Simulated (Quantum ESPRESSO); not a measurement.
**InP: 7 runs along one coordinate**

System: InP (P6₃mc, 4 atoms in the cell).
Method: Kohn-Sham DFT of a periodic cell, r2SCAN, SG15 PBE 1.2, no spin polarisation (Quantum ESPRESSO 7.5).

The 7 runs differ only in the geometry, by an even scaling of the cell at fixed fractional positions. The structure derives from a Materials Project entry.

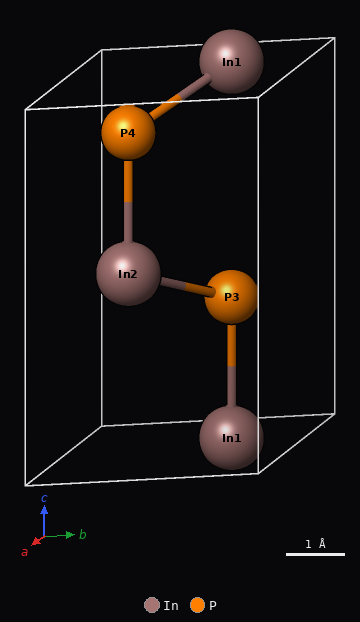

Figure 1. The structure of run 4 (ball-and-stick view of the cell of the calculation, seen slightly off an axis; atoms are numbered from 1 in the order of the input). An atom can appear more than once, as a periodic image.

### Input of run 4
```
&CONTROL
  calculation = 'scf'
  prefix = 'pwscf'
  outdir = './tmp'
  pseudo_dir = './pseudo'
  tstress = .true.
  disk_io = 'nowf'
/
&SYSTEM
  ibrav = 0
  nat = 4
  ntyp = 2
  ecutwfc = 70
  nbnd = 26
  input_dft = 'r2scan'
  occupations = 'smearing'
  smearing = 'fd'
  degauss = 0.00367493
  nosym = .true.
  nr1 = 48
  nr2 = 48
  nr3 = 72
/
&ELECTRONS
  conv_thr = 1d-08
  electron_maxstep = 120
  mixing_beta = 0.5
/
ATOMIC_SPECIES
In   114.8180 In_ONCV_PBE-1.2.upf
P     30.9738 P_ONCV_PBE-1.2.upf
CELL_PARAMETERS angstrom
   4.1681106533    0.0000000000    0.0000000000
  -2.0840553266    3.6096897115    0.0000000000
   0.0000000000    0.0000000000    6.8399900700
ATOMIC_POSITIONS crystal
In     0.3333333333    0.6666666667    0.0001962500
In     0.6666666667    0.3333333333    0.5001962500
P      0.3333333333    0.6666666667    0.3748047500
P      0.6666666667    0.3333333333    0.8748047500
K_POINTS automatic
6 6 3 0 0 0
```

Command:
```bash
OMP_NUM_THREADS=1 mpirun -n 2 pw.x -nk 2 -in pw.in > pw.out
```

Lattice vectors (Å) and fractional positions of run 4:
```
   4.168111    0.000000    0.000000
  -2.084055    3.609690    0.000000
   0.000000    0.000000    6.839990
In  0.333333  0.666667  0.000196
In  0.666667  0.333333  0.500196
P   0.333333  0.666667  0.374805
P   0.666667  0.333333  0.874805
```

Run 5 differs from it as follows:
```diff
-   4.1681106533    0.0000000000    0.0000000000
-  -2.0840553266    3.6096897115    0.0000000000
-   0.0000000000    0.0000000000    6.8399900700
+   4.1957148396    0.0000000000    0.0000000000
+  -2.0978574197    3.6335956381    0.0000000000
+   0.0000000000    0.0000000000    6.8852893376
```

### Results, with one run withheld

| run | volume per atom (Å³) | free energy per atom, from the lowest run given (meV) | pressure (GPa) | gap on the mesh (eV) |
| --- | --- | --- | --- | --- |
| 1 | 24.184 | 11.11 | 3.30 | 1.07 |
| 2 | 24.699 | 2.99 | 1.61 | 0.94 |
| 3 | 25.213 | 0.00 | 0.10 | 0.82 |
| 4 | 25.728 | 1.62 | −1.25 | 0.69 |
| 5 | 26.242 | ? | ? | ? |
| 6 | 26.757 | 16.74 | −3.53 | 0.45 |
| 7 | 27.272 | 29.40 | −4.48 | 0.34 |

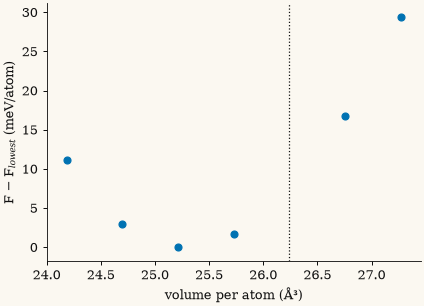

Figure 2. Free energy per atom of the runs given; the dotted line marks run 5.

Fit the runs given and predict run 5.

A cubic polynomial in V^(−2/3) (the Birch–Murnaghan form), fitted to the 6 runs given, misses them by at most 0.01 meV per atom. With x = V^(−2/3) − 0.11511 Å⁻², it reads F = 0.84861 − 1788.7 x + 9.0476e+05 x² + 2.2549e+06 x³ (meV per atom). At run 5 it gives 7.34 meV per atom, and the run itself gives 7.35. The slope of the fit gives a pressure −dF/dV of −2.37 GPa there, and the run prints −2.46 GPa. The two needn't agree exactly: the fit is approximate, and the printed stress is taken on a finite basis. The fit has its minimum at 25.280 Å³ per atom, where V d²F/dV² gives 69.2 GPa. Cell shape and fractional positions are held, so this is the stiffness under even scaling; the relaxed bulk modulus wasn't computed. The gap on the mesh goes, without turning, from 1.07 eV in run 1 to 0.34 eV in run 7; run 5 has 0.57 eV. These are gaps of this functional on this mesh, which can miss the band edges; they aren't the measured gap.

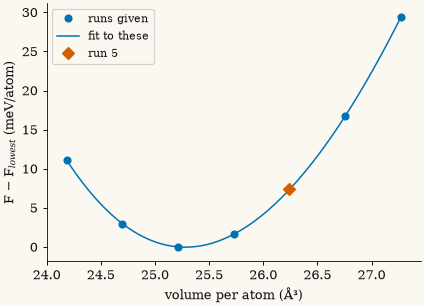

Figure 3. The fit and the withheld run.

### Some lines of the output (run 5)
```
[...]
     total energy              =    -233.76118537 Ry
     total energy              =    -234.03400439 Ry
     total energy              =    -234.04978290 Ry
     total energy              =    -234.05238841 Ry
     total energy              =    -234.05270055 Ry
     total energy              =    -234.05270709 Ry
     total energy              =    -234.05270808 Ry
     total energy              =    -234.05270833 Ry
     total energy              =    -234.05270835 Ry
     the Fermi energy is     7.2033 ev
!    total energy              =    -234.05270835 Ry
     The total energy is F=E-TS. E is the sum of the following terms:
     Computing stress (Cartesian axis) and pressure
          total   stress  (Ry/bohr**3)                   (kbar)     P=      -24.57
```

Notes: Further notes kept with the run: potentials made for another functional. Points of doubt noted for this run: potentials made for another functional.

Timing: 7 timed runs behind this (r2SCAN single point; inputs of 4 atoms) took 5.6 to 5.7 min of wall time each (median 5.6 min), on 2 MPI ranks of Arm Neoverse V1. The hosts were shared with other jobs, which can slow a run.
